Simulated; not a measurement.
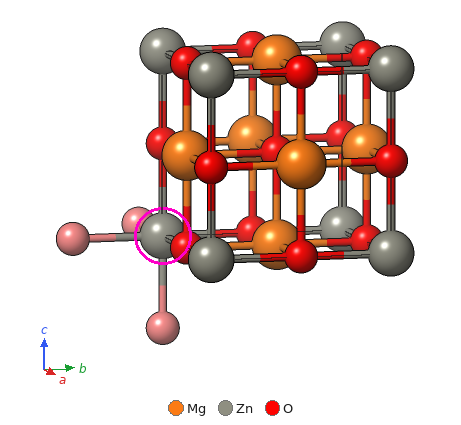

View slightly off an axis, drawn as a ball-and-stick model. The conventional unit cell is drawn as a box. The neighbours of the ringed atom that lie outside the box are added in fainter colours.

Cell dimensions are a = 4.276 Å, b = 4.276 Å, c = 4.276 Å, α = 90.00°, β = 90.00°, γ = 90.00°.

A stick is drawn for Mg–O up to 2.69 Å, O–Zn up to 2.44 Å (cut-off distances).

Question: What composition does the cell have?

Answer: Mg$_{3}$ZnO$_{4}$. The cell holds 3 Mg, 1 Zn, 4 O, counting shared atoms by their share.

Question: What element is marked by the ring, and how is it coordinated?

Answer: It is the only zinc atom in the cell, bonded to six O in an octahedral arrangement at about 2.1 Å.

Question: Give the space group.

Answer: Pm-3m (No. 221), with Mg on 3c, Zn on 1a, O on 3d and O on 1b.

Question: How far does the bonding extend?

Answer: The bonds build a three-dimensional framework.

Starting structure: a structure listed in the Materials Project. The picture shows the end point of a geometry optimisation with DFT PBE, scalar-relativistic, plane waves, PAW.

Timing: the PBE cell relaxation behind this (8 atoms in its input) took 5.1 s (wall time) on 4 threads of Arm Neoverse V1, with a peak memory of 0.43 GiB. Command: `dft run input.yaml --threads 4 --pin off --max-ram 9216MiB --backend cpu --events-out ev --progress --plain --runs-dir out`. The host was shared with other jobs. The program was a development build.
